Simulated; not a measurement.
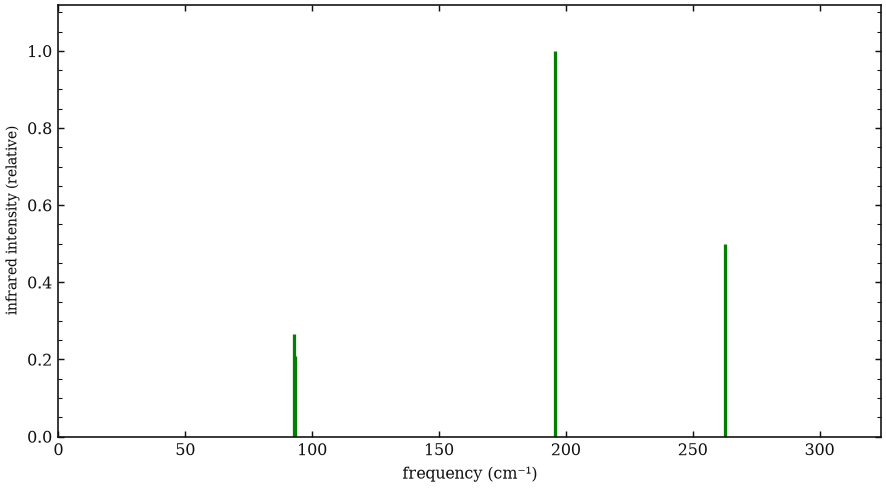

The figure shows the infrared spectrum of the zone-centre phonons. The spectrum is scaled to its strongest line. These are zero-field (TO) frequencies; inactive modes don't show.

Method: perturbation theory at the zone centre of a relaxed insulator, optical modes (intensities summed over a level), dielectric tensors and Born charges, a negative frequency is imaginary, spin-unpolarised plane waves. Level: PBEsol.

> For which of these solids was it computed?
A. ZrO₂, P4_2/nmc (No. 137), 11.1 Å³/atom
B. BaBrF, P4/nmm (No. 129), 24.5 Å³/atom
C. SrGeO₃, Pm-3m (No. 221), 11.0 Å³/atom

B, BaBrF: strongest line at 195.9, highest clear line at 262.8 cm⁻¹. The others give: SrGeO₃, strongest line at 252.1, highest clear line at 600.0 cm⁻¹; ZrO₂, strongest line at 434.2, highest clear line at 434.2 cm⁻¹.

For SrGeO₃, limits of the calculation: response not fully shown to be converged on the k mesh.

Time and hardware: 3 timed runs behind this (PBEsol phonon) took 16 to 82 s of wall time each, on 4 threads of Arm Neoverse V1 or Intel Xeon 6975P-C (Granite Rapids). The hosts were shared, so the times are rough. The program was a development build.
